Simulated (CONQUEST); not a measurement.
## Geometry relaxation of TiSe$_{2}$ (part 2 of 2)

TiSe$_{2}$ (P-3m1, 6 atoms in the cell); Kohn-Sham DFT of a periodic cell, LDA, PseudoDojo NC LDA (CONQUEST 1.3); 8×5×5 k-mesh, methfessel-paxton of 0.2 eV. The structure derives from an entry of the Crystallography Open Database. The run did not end well. The settings are looser than a standard set-up, so the numbers are not reference values.

Geometry of the input (Å; fractional positions):
```
3.5360  0.0000  0.0000
0.0000  6.0040  0.0000
0.0000  0.0000  6.1245
Se 0.0000  0.7448  0.3333
Se 0.5000  0.7448  0.8333
Se 0.0000  0.2552  0.6667
Se 0.5000  0.2552  0.1667
Ti 0.0000  0.0000  0.0000
Ti 0.5000  0.0000  0.5000
```

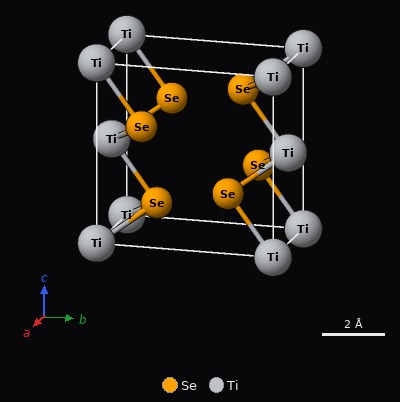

*The input geometry (ball-and-stick view of the cell of the calculation, seen slightly off an axis).*

## Output, continued
```
      PulayMixSC: Starting Pulay mixing, A_up =  0.500 A_dn =  0.500
      PulayMixSC: Spin non-polarised calculation.
      PulayMixSC: with Kerker preconditioning, q0 =  0.100
          Harris-Foulkes Energy            :      -603.540826733142012 Ha
          Free Energy (E-TS)               :      -603.540866319947554 Ha
      PulayMixSC: Pulay iteration     1 residual:              0.14367E-05
          Harris-Foulkes Energy            :      -603.540854547170852 Ha
          Free Energy (E-TS)               :      -603.540894149269548 Ha
      PulayMixSC: Pulay iteration     2 residual:              0.22545E-05
          Harris-Foulkes Energy            :      -603.540836826096097 Ha
          Free Energy (E-TS)               :      -603.540876417057689 Ha
      PulayMixSC: Pulay iteration     3 residual:              0.13233E-06
      PulayMixSC: Reached SCF tolerance of  0.13233E-06 after      3 iterations
      | Number of electrons      =        88.000001
      | GS Energy with kT -> 0   =      -603.540866519317319 Ha
      | Free Energy as E-TS      =      -603.540876417057689 Ha
      |* Harris-Foulkes energy   =      -603.540836826096097 Ha
      |* DFT total energy        =      -603.540836825152610 Ha
      get_E_and_F: Change in energy during last step of electronic optimisation:  0.17721E-04

WARNING: Electronic structure dE is similar to atom movement dE; increase tolerance      0.000017721075      0.000005572208

      PulayMixSC: Starting Pulay mixing, A_up =  0.500 A_dn =  0.500
      PulayMixSC: Spin non-polarised calculation.
      PulayMixSC: with Kerker preconditioning, q0 =  0.100
          Harris-Foulkes Energy            :      -603.540826452460237 Ha
          Free Energy (E-TS)               :      -603.540866059506016 Ha
      PulayMixSC: Pulay iteration     1 residual:              0.14433E-05
          Harris-Foulkes Energy            :      -603.540854183274860 Ha
          Free Energy (E-TS)               :      -603.540893805983842 Ha
      PulayMixSC: Pulay iteration     2 residual:              0.22642E-05
          Harris-Foulkes Energy            :      -603.540836621446829 Ha
          Free Energy (E-TS)               :      -603.540876232883420 Ha
      PulayMixSC: Pulay iteration     3 residual:              0.13397E-06
      PulayMixSC: Reached SCF tolerance of  0.13397E-06 after      3 iterations
      | Number of electrons      =        88.000000
      | GS Energy with kT -> 0   =      -603.540866330024301 Ha
      | Free Energy as E-TS      =      -603.540876232883420 Ha
      |* Harris-Foulkes energy   =      -603.540836621446829 Ha
      |* DFT total energy        =      -603.540836620497998 Ha
      get_E_and_F: Change in energy during last step of electronic optimisation:  0.17562E-04

WARNING: Electronic structure dE is similar to atom movement dE; increase tolerance      0.000017561828      0.000005776857

      PulayMixSC: Starting Pulay mixing, A_up =  0.500 A_dn =  0.500
      PulayMixSC: Spin non-polarised calculation.
      PulayMixSC: with Kerker preconditioning, q0 =  0.100
          Harris-Foulkes Energy            :      -603.540826988991739 Ha
          Free Energy (E-TS)               :      -603.540866597856962 Ha
      PulayMixSC: Pulay iteration     1 residual:              0.14454E-05
          Harris-Foulkes Energy            :      -603.540854209307327 Ha
          Free Energy (E-TS)               :      -603.540893834050280 Ha
      PulayMixSC: Pulay iteration     2 residual:              0.22688E-05
          Harris-Foulkes Energy            :      -603.540836962798267 Ha
          Free Energy (E-TS)               :      -603.540876576126607 Ha
      PulayMixSC: Pulay iteration     3 residual:              0.13423E-06
      PulayMixSC: Reached SCF tolerance of  0.13423E-06 after      3 iterations
      | Number of electrons      =        88.000001
      | GS Energy with kT -> 0   =      -603.540866672794550 Ha
      | Free Energy as E-TS      =      -603.540876576126607 Ha
      |* Harris-Foulkes energy   =      -603.540836962798267 Ha
      |* DFT total energy        =      -603.540836961848413 Ha
      get_E_and_F: Change in energy during last step of electronic optimisation:  0.17247E-04

WARNING: Electronic structure dE is similar to atom movement dE; increase tolerance      0.000017246509      0.000005435506

      PulayMixSC: Starting Pulay mixing, A_up =  0.500 A_dn =  0.500
      PulayMixSC: Spin non-polarised calculation.
      PulayMixSC: with Kerker preconditioning, q0 =  0.100
          Harris-Foulkes Energy            :      -603.540826797307545 Ha
          Free Energy (E-TS)               :      -603.540866406442660 Ha
      PulayMixSC: Pulay iteration     1 residual:              0.14450E-05
          Harris-Foulkes Energy            :      -603.540854121270741 Ha
          Free Energy (E-TS)               :      -603.540893746250049 Ha
      PulayMixSC: Pulay iteration     2 residual:              0.22678E-05
          Harris-Foulkes Energy            :      -603.540836816176693 Ha
          Free Energy (E-TS)               :      -603.540876429771174 Ha
      PulayMixSC: Pulay iteration     3 residual:              0.13427E-06
      PulayMixSC: Reached SCF tolerance of  0.13427E-06 after      3 iterations
      | Number of electrons      =        88.000000
      | GS Energy with kT -> 0   =      -603.540866526372611 Ha
      | Free Energy as E-TS      =      -603.540876429771174 Ha
      |* Harris-Foulkes energy   =      -603.540836816176693 Ha
      |* DFT total energy        =      -603.540836815227976 Ha
      get_E_and_F: Change in energy during last step of electronic optimisation:  0.17305E-04

WARNING: Electronic structure dE is similar to atom movement dE; increase tolerance      0.000017305094      0.000005582127

      PulayMixSC: Starting Pulay mixing, A_up =  0.500 A_dn =  0.500
      PulayMixSC: Spin non-polarised calculation.
      PulayMixSC: with Kerker preconditioning, q0 =  0.100
          Harris-Foulkes Energy            :      -603.540826778140627 Ha
          Free Energy (E-TS)               :      -603.540866387302685 Ha
      PulayMixSC: Pulay iteration     1 residual:              0.14449E-05
          Harris-Foulkes Energy            :      -603.540854112467969 Ha
          Free Energy (E-TS)               :      -603.540893737470924 Ha
      PulayMixSC: Pulay iteration     2 residual:              0.22677E-05
          Harris-Foulkes Energy            :      -603.540836801516434 Ha
          Free Energy (E-TS)               :      -603.540876415137632 Ha
      PulayMixSC: Pulay iteration     3 residual:              0.13427E-06
      PulayMixSC: Reached SCF tolerance of  0.13427E-06 after      3 iterations
      | Number of electrons      =        88.000000
      | GS Energy with kT -> 0   =      -603.540866511732247 Ha
      | Free Energy as E-TS      =      -603.540876415137632 Ha
      |* Harris-Foulkes energy   =      -603.540836801516434 Ha
      |* DFT total energy        =      -603.540836800567149 Ha
      get_E_and_F: Change in energy during last step of electronic optimisation:  0.17311E-04

WARNING: Electronic structure dE is similar to atom movement dE; increase tolerance      0.000017310952      0.000005596788

      PulayMixSC: Starting Pulay mixing, A_up =  0.500 A_dn =  0.500
      PulayMixSC: Spin non-polarised calculation.
      PulayMixSC: with Kerker preconditioning, q0 =  0.100
          Harris-Foulkes Energy            :      -603.540826776221820 Ha
          Free Energy (E-TS)               :      -603.540866385386607 Ha
      PulayMixSC: Pulay iteration     1 residual:              0.14449E-05
          Harris-Foulkes Energy            :      -603.540854111585986 Ha
          Free Energy (E-TS)               :      -603.540893736591329 Ha
      PulayMixSC: Pulay iteration     2 residual:              0.22677E-05
          Harris-Foulkes Energy            :      -603.540836800048510 Ha
          Free Energy (E-TS)               :      -603.540876413672322 Ha
      PulayMixSC: Pulay iteration     3 residual:              0.13427E-06
      PulayMixSC: Reached SCF tolerance of  0.13427E-06 after      3 iterations
      | Number of electrons      =        88.000000
      | GS Energy with kT -> 0   =      -603.540866510266369 Ha
      | Free Energy as E-TS      =      -603.540876413672322 Ha
      |* Harris-Foulkes energy   =      -603.540836800048510 Ha
      |* DFT total energy        =      -603.540836799098656 Ha
      get_E_and_F: Change in energy during last step of electronic optimisation:  0.17312E-04

WARNING: Electronic structure dE is similar to atom movement dE; increase tolerance      0.000017311537      0.000005598255

      PulayMixSC: Starting Pulay mixing, A_up =  0.500 A_dn =  0.500
      PulayMixSC: Spin non-polarised calculation.
      PulayMixSC: with Kerker preconditioning, q0 =  0.100
          Harris-Foulkes Energy            :      -603.540826776028780 Ha
          Free Energy (E-TS)               :      -603.540866385193794 Ha
      PulayMixSC: Pulay iteration     1 residual:              0.14449E-05
          Harris-Foulkes Energy            :      -603.540854111496628 Ha
          Free Energy (E-TS)               :      -603.540893736502198 Ha
      PulayMixSC: Pulay iteration     2 residual:              0.22677E-05
          Harris-Foulkes Energy            :      -603.540836799900603 Ha
          Free Energy (E-TS)               :      -603.540876413524643 Ha
      PulayMixSC: Pulay iteration     3 residual:              0.13427E-06
      PulayMixSC: Reached SCF tolerance of  0.13427E-06 after      3 iterations
      | Number of electrons      =        88.000000
      | GS Energy with kT -> 0   =      -603.540866510118690 Ha
      | Free Energy as E-TS      =      -603.540876413524643 Ha
      |* Harris-Foulkes energy   =      -603.540836799900603 Ha
      |* DFT total energy        =      -603.540836798952114 Ha
      get_E_and_F: Change in energy during last step of electronic optimisation:  0.17312E-04

WARNING: Electronic structure dE is similar to atom movement dE; increase tolerance      0.000017311596      0.000005598403

  Error in process    1
  Failed to reduce energy in backtrack_linemin.  Final step size:       0.000000001387

MPI_ABORT
```

## File coords.dat
```
    6.6820715767     0.0000000000     0.0000000000
    0.0000000000    11.3459156523     0.0000000000
    0.0000000000     0.0000000000    11.5736874714
6
  0.0000000000   0.7448000000   0.3333333330 1 T T T
  0.5000000000   0.7448000000   0.8333333330 1 T T T
  0.0000000000   0.2552000000   0.6666666670 1 T T T
  0.5000000000   0.2552000000   0.1666666670 1 T T T
  0.0000000000   0.0000000000   0.0000000000 2 T T T
  0.5000000000   0.0000000000   0.5000000000 2 T T T
```

## What the run reported

| quantity | value |
| --- | --- |
| outcome | ended with an error |
| space group (tolerance 0.01 Å) | P-3m1 (164) |
| final volume | 130.02 Å³ |

Settings chosen away from the usual ones: SC.KerkerPreCondition set to T. The run ended with an error. Further notes kept with the run: Error: Failed to reduce energy in backtrack_linemin.  Final step size:       0.000000001387; back_lm:: Electronic structure dE is similar to atom movement dE; increase tolerance -0.000019811895 0.000000986385; back_lm:: Electronic structure dE is similar to atom movement dE; increase tolerance 0.000016440147 0.000010404763; back_lm:: Electronic structure dE is similar to atom movement dE; increase tolerance 0.000016003767 0.000006301262; back_lm:: Electronic structure dE is similar to atom movement dE; increase tolerance 0.000016481010 0.000005217059. Points of doubt noted for this run: small atomic basis.

Hardware used: one thread of Intel Xeon 6975P-C (Granite Rapids). The host was shared with other jobs.
